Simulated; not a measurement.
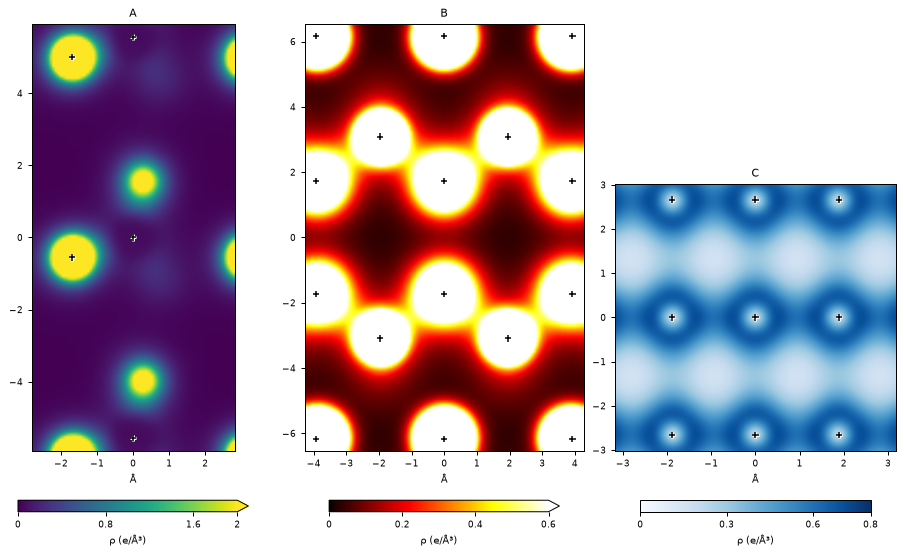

The valence electron density of 3 systems, each on a plane through atoms (crosses mark nuclei in the plane).

All numbers below come from Kohn-Sham DFT of a periodic cell, PBE, built-in PAW.

System 1: B, the (110) plane of the conventional cell. Space group Pm-3m; a generated structure, not necessarily the stable one.

```yaml
crystal:
  lattice:
    - [1.88524, 0.00000, 0.00000]
    - [0.00000, 1.88524, 0.00000]
    - [0.00000, 0.00000, 1.88524]
  atoms:
    - { symbol: B, position: [0.50000, 0.50000, 0.50000] }
```

System 2: SrFe$_{2}$As$_{2}$, the (010) plane of the cell of the magnetic structure. Space group I4/mmm; not relaxed (largest force 0.6 eV/Å); spin-polarised.

```xyz
10
Lattice="3.9243 0.0000 0.0000 0.0000 3.9243 0.0000 0.0000 0.0000 12.3644" Properties=species:S:1:pos:R:3 pbc="T T T"
Sr    0.0000    0.0000    0.0000
Sr    1.9622    1.9622    6.1822
As    1.9622    1.9622    1.7310
As    0.0000    0.0000    7.9132
As    0.0000    0.0000    4.4512
As    1.9622    1.9622   10.6334
Fe    0.0000    1.9622    3.0911
Fe    1.9622    0.0000    9.2733
Fe    1.9622    0.0000    3.0911
Fe    0.0000    1.9622    9.2733
```

System 3: Al$_{2}$O$_{3}$, the (110) plane of the conventional cell. Space group Cmc2₁; a cell that goes back to a database of computed crystals (as listed there, or changed since), not necessarily the ambient phase; computed pressure about 5 GPa in this cell.

```xyz
20
Lattice="9.6711 0.0000 0.0000 0.0000 5.5043 0.0000 0.0000 0.0000 4.9245" Properties=species:S:1:pos:R:3 pbc="T T T"
Al    1.6262    0.8833    2.1263
Al    6.4618    3.6355    2.1263
Al    3.2094    3.6355    2.1263
Al    8.0449    0.8833    2.1263
Al    1.6262    4.6210    4.5885
Al    6.4618    1.8688    4.5885
Al    3.2094    1.8688    4.5885
Al    8.0449    4.6210    4.5885
O     0.0000    4.2983    4.8711
O     4.8356    1.5462    4.8711
O     2.1384    0.6608    0.4310
O     6.9739    3.4130    0.4310
O     2.6972    3.4130    0.4310
O     7.5327    0.6608    0.4310
O     2.1384    4.8435    2.8933
O     6.9739    2.0914    2.8933
O     2.6972    2.0914    2.8933
O     7.5327    4.8435    2.8933
O     0.0000    1.2060    2.4088
O     4.8356    3.9582    2.4088
```

Q: Match each panel to its system.

A: Panel A is system 3, Al$_{2}$O$_{3}$: the plane holds Al and O. Al–O (1.78 Å): the density is about 0.74 e/Å³ at the midpoint. Panel B is system 2, SrFe$_{2}$As$_{2}$: the plane holds Sr, As and Fe. Fe–As (2.39 Å): the density is about 0.49 e/Å³ at the midpoint. Panel C is system 1, B: the plane holds B. B–B (1.89 Å): ρ at the midpoint is about 0.6 e/Å³.

Timing: 3 timed runs behind this (PBE single point) needed 0.42 s to 1.9 min of wall time each, on 2 to 4 threads of Arm Neoverse V2. Launch command of the longest: `dft run input.yaml --threads 2 --pin off --max-ram 5632MiB --backend cpu --events-out ev --progress --plain --runs-dir out`. The hosts were shared, and the program was a development build.
